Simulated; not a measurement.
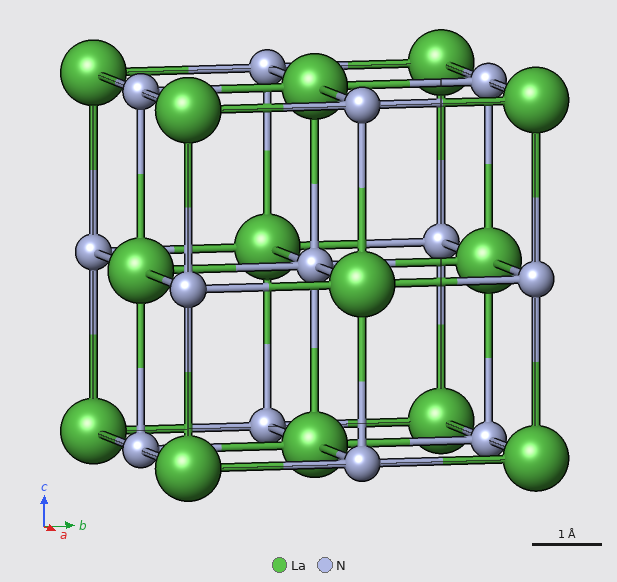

The image is a ball-and-stick drawing of a crystal, viewed slightly off an axis. The edges of the conventional unit cell are marked.

Unit-cell dimensions: a = 5.29 Å, b = 5.29 Å, c = 5.29 Å, α = 90.00°, β = 90.00°, γ = 90.00°.

**Read off the composition.**

LaN. The cell holds 4 La, 4 N, counting shared atoms by their share.

**State the space group and its number.**

Fm-3m (No. 225), with La on 4a and N on 4b.

**To which atoms is each N bonded?**

Each N has six La in an octahedral arrangement at about 2.6 Å.

Provenance: a structure as deposited in the Crystallography Open Database. Earlier steps of the study may have refined or changed the cell and positions. It was the input of a calculation with the program.

The run behind this (2 atoms in its input) took 8.4 s on one thread (processor not recorded). The program was a development build.
